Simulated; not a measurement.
System: MoSe₂, space group P6_3/mmc (No. 194).

Structure:
```
CELL_PARAMETERS angstrom
3.30534 0.00000 0.00000
-1.65267 2.86251 0.00000
0.00000 0.00000 13.09337
ATOMIC_POSITIONS crystal
Mo 0.33333 0.66667 0.25000
Mo 0.66667 0.33333 0.75000
Se 0.33333 0.66667 0.62342
Se 0.66667 0.33333 0.12342
Se 0.33333 0.66667 0.87658
Se 0.66667 0.33333 0.37658
```

How it was computed, with an electronic-structure code: Born effective charges by linear response at the zone centre, in units of the proton charge, Cartesian axes of the given cell; DFT, PBE, plane waves, PAW. Level: PBE, no spin polarisation.

```csv
setting,value
periodic directions,3
potentials,PAW
wave cutoff,420 eV
k mesh,9×9×2
```

Predict the mean Born effective charge of each atom. The cases: Mo 1; Mo 2; Se 1; Se 2; Se 3; Se 4.

Mo 1 and Mo 2 share the largest size, 1.50 e, and the charges add up to 0.00 e. Mo 1 and Mo 2 are equally anisotropic; for Mo 1: its diagonal components run from −1.78 to −0.94 e.

```json
{"atom": "Mo 1", "mean Born effective charge (e)": "-1.50", "Born charge xx (e)": "-1.778", "Born charge zz (e)": "-0.945"}
{"atom": "Mo 2", "mean Born effective charge (e)": "-1.50", "Born charge xx (e)": "-1.778", "Born charge zz (e)": "-0.945"}
{"atom": "Se 1", "mean Born effective charge (e)": "0.75", "Born charge xx (e)": "0.889", "Born charge zz (e)": "0.473"}
{"atom": "Se 2", "mean Born effective charge (e)": "0.75", "Born charge xx (e)": "0.889", "Born charge zz (e)": "0.473"}
{"atom": "Se 3", "mean Born effective charge (e)": "0.75", "Born charge xx (e)": "0.889", "Born charge zz (e)": "0.473"}
{"atom": "Se 4", "mean Born effective charge (e)": "0.75", "Born charge xx (e)": "0.889", "Born charge zz (e)": "0.473"}
```

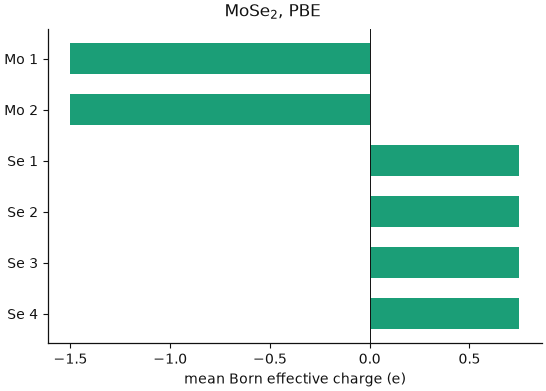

The run behind this (6 atoms in its input) took 1.8 min of wall time on 2 threads of AMD EPYC 7R13 (Zen 3), with a peak memory of 1.8 GiB. Command: `dft run input.yaml --threads 2 --pin off --max-ram 29491MiB --backend cpu --events-out ev --progress --plain --runs-dir out`. The host was shared, so the time is rough. The program was a development build.
